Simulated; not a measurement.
## Electronic structure of Hf$_{16}$HO$_{32}$ (cell with a defect) in real space

The calculation's input:

```
crystal:
  lattice:
    - [4.8301248088, 4.8301248088, -6.4194329124]
    - [-4.8301248088, 4.8301248088, 6.4194329124]
    - [4.8301248088, -4.8301248088, 6.4194329124]
  atoms:
    - { symbol: Hf, position: [0.5, 0.5, 0.0] }
    - { symbol: Hf, position: [0.5, 0.75, 0.25] }
    - { symbol: Hf, position: [0.5, 0.0, 0.5] }
    - { symbol: Hf, position: [0.5, 0.25, 0.75] }
    - { symbol: Hf, position: [0.0, 0.0, 0.0] }
    - { symbol: Hf, position: [0.0, 0.25, 0.25] }
    - { symbol: Hf, position: [0.0, 0.5, 0.5] }
    - { symbol: Hf, position: [0.0, 0.75, 0.75] }
    - { symbol: Hf, position: [0.5, 0.375, 0.375] }
    - { symbol: Hf, position: [0.5, 0.625, 0.625] }
    - { symbol: Hf, position: [0.5, 0.875, 0.875] }
    - { symbol: Hf, position: [0.5, 0.125, 0.125] }
    - { symbol: Hf, position: [0.0, 0.875, 0.375] }
    - { symbol: Hf, position: [0.0, 0.125, 0.625] }
    - { symbol: Hf, position: [0.0, 0.375, 0.875] }
    - { symbol: Hf, position: [0.0, 0.625, 0.125] }
    - { symbol: O, position: [0.5, 0.5275150483, 0.2224849517], spin: 0.2 }
    - { symbol: O, position: [0.5, 0.7775150483, 0.4724849517] }
    - { symbol: O, position: [0.5, 0.0275150483, 0.7224849517] }
    - { symbol: O, position: [0.5, 0.2775150483, 0.9724849517] }
    - { symbol: O, position: [1.0, 0.0275150483, 0.2224849517] }
    - { symbol: O, position: [1.0, 0.2775150483, 0.4724849517] }
    - { symbol: O, position: [1.0, 0.5275150483, 0.7224849517] }
    - { symbol: O, position: [1.0, 0.7775150483, 0.9724849517] }
    - { symbol: O, position: [0.3050300965, 0.1525150483, 0.1525150483], spin: 0.2 }
    - { symbol: O, position: [0.3050300965, 0.4025150483, 0.4025150483] }
    - { symbol: O, position: [0.3050300965, 0.6525150483, 0.6525150483] }
    - { symbol: O, position: [0.3050300965, 0.9025150483, 0.9025150483] }
    - { symbol: O, position: [0.8050300965, 0.6525150483, 0.1525150483] }
    - { symbol: O, position: [0.8050300965, 0.9025150483, 0.4025150483] }
    - { symbol: O, position: [0.8050300965, 0.1525150483, 0.6525150483] }
    - { symbol: O, position: [0.8050300965, 0.4025150483, 0.9025150483] }
    - { symbol: O, position: [0.6949699035, 0.3474849517, 0.3474849517] }
    - { symbol: O, position: [0.6949699035, 0.5974849517, 0.5974849517] }
    - { symbol: O, position: [0.6949699035, 0.8474849517, 0.8474849517] }
    - { symbol: O, position: [0.6949699035, 0.0974849517, 0.0974849517] }
    - { symbol: O, position: [0.1949699035, 0.8474849517, 0.3474849517] }
    - { symbol: O, position: [0.1949699035, 0.0974849517, 0.5974849517] }
    - { symbol: O, position: [0.1949699035, 0.3474849517, 0.8474849517], spin: 0.2 }
    - { symbol: O, position: [0.1949699035, 0.5974849517, 0.0974849517] }
    - { symbol: O, position: [0.5, 0.2224849517, 0.5275150483] }
    - { symbol: O, position: [0.5, 0.4724849517, 0.7775150483] }
    - { symbol: O, position: [0.5, 0.7224849517, 0.0275150483] }
    - { symbol: O, position: [0.5, 0.9724849517, 0.2775150483] }
    - { symbol: O, position: [1.0, 0.7224849517, 0.5275150483] }
    - { symbol: O, position: [1.0, 0.9724849517, 0.7775150483] }
    - { symbol: O, position: [1.0, 0.2224849517, 0.0275150483], spin: 0.2 }
    - { symbol: O, position: [1.0, 0.4724849517, 0.2775150483] }
    - { symbol: H, position: [0.25, 0.3125, 0.0625], spin: 0.2 }
  host:
    lattice:
      - [4.8301248088, 0.0, 0.0]
      - [0.0, 4.8301248088, 0.0]
      - [0.0, 0.0, 3.2097164562]
    atoms:
      - { symbol: Hf, position: [0.0, 0.0, 0.0] }
      - { symbol: Hf, position: [0.5, 0.5, 0.5] }
      - { symbol: O, position: [0.1949699035, 0.8050300965, 0.5] }
      - { symbol: O, position: [0.3050300965, 0.3050300965, 0.0] }
      - { symbol: O, position: [0.6949699035, 0.6949699035, 0.0] }
      - { symbol: O, position: [0.8050300965, 0.1949699035, 0.5] }
basis:
  ecutwfc: 420
  xc_grid: 2
kpoints:
  mp_grid: { grid: [2, 2, 2], shift: [0.5, 0.5, 0.5] }
hamiltonian:
  xc: pbesol
scf:
  occupations: { method: gaussian, width: 0.01 }
output:
  forces: true
  stress: false
  eigenvalues: true
  populations: true
  charged_corrections:
    defect_position: [0.25, 0.3125, 0.0625]
    epsilon: [[27.3137, 0.0, 0.0], [0.0, 27.3137, 0.0], [0.0, 0.0, 31.239]]
  write_density: true
  write_potential: true
  elf: true
  volumetric_format: npy
magnetization:
  spin_polarized: true
relax:
  adjacent_minimum: "off"
  f_tol: 0.025
  max_steps: 45
```

Run with:

```sh
dft run input.yaml --threads 4 --pin off --max-ram 10240MiB --backend cpu --events-out ev --progress --plain --runs-dir out
```

The fields are those of the run's last geometry, not of the input's.

Spin-polarised.

Method: DFT PBEsol, scalar-relativistic, plane waves, PAW.

Core electrons are frozen (PAW), and the valence fields are smoothed inside the atomic spheres.

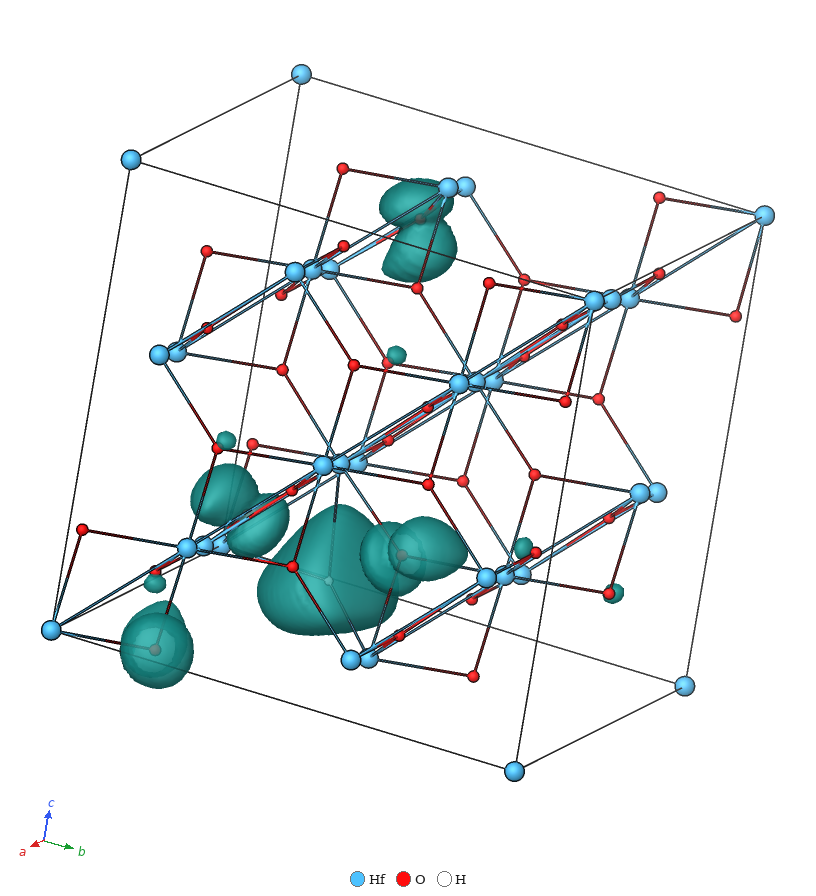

Figure 1. Isosurface of the magnetisation density (up minus down) at +0.008 e/Å³ (teal), seen slightly off an axis. Sticks mark near contacts.

Where is the spin, and how is it ordered?

The largest spin moments sit on H: +0.5 μB in one cell of 49 atoms, with smaller moments on other sites: O (up to +0.08 μB): with much of the spin spread outside that site. The cell of the calculation (49 atoms) carries 1.0 μB of net spin moment.

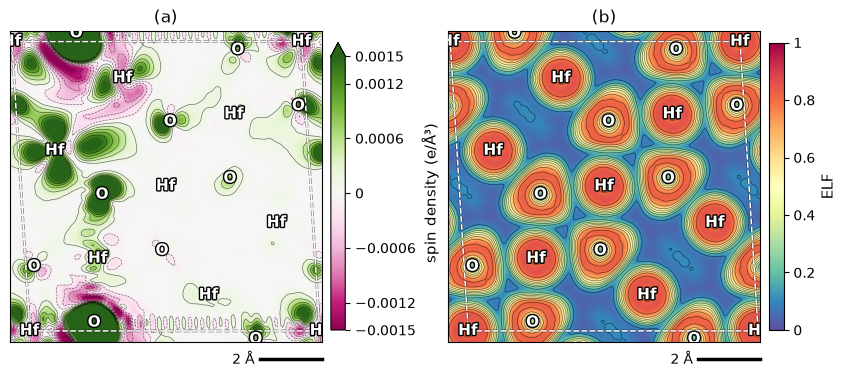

Figure 2. (a) magnetisation density (up minus down); (b) electron localisation function on the (100) plane of the calculation cell.

Read the bonding off the picture.

- The plane passes through Hf and O nuclei.
- Hf–O (2.08 Å): the ELF peaks at about 0.85 in the valence shell of O, 0.6 Å from its nucleus, and drops to about 0.20 between the two atoms (no shared electron pair shows on this line).
- Hf–Hf (3.21 Å): the ELF is about 0.10 at the midpoint (no shared electron pair shows on this line).
- The features right at Hf lie inside the PAW spheres, where the map follows smoothed inner orbitals and isn't to be read closely.

Does the calculation give a band gap?

It is gapped, with a Kohn–Sham gap of 1.4 eV on the k-point mesh (the band edges may lie off the mesh, which would make the gap smaller).

The PBEsol relaxation behind this (49 atoms in its input) took 13 min of wall time on 4 threads of AMD EPYC (Zen 3), with a peak memory of 4.4 GiB. The machine was shared with other jobs. The program was a development build.
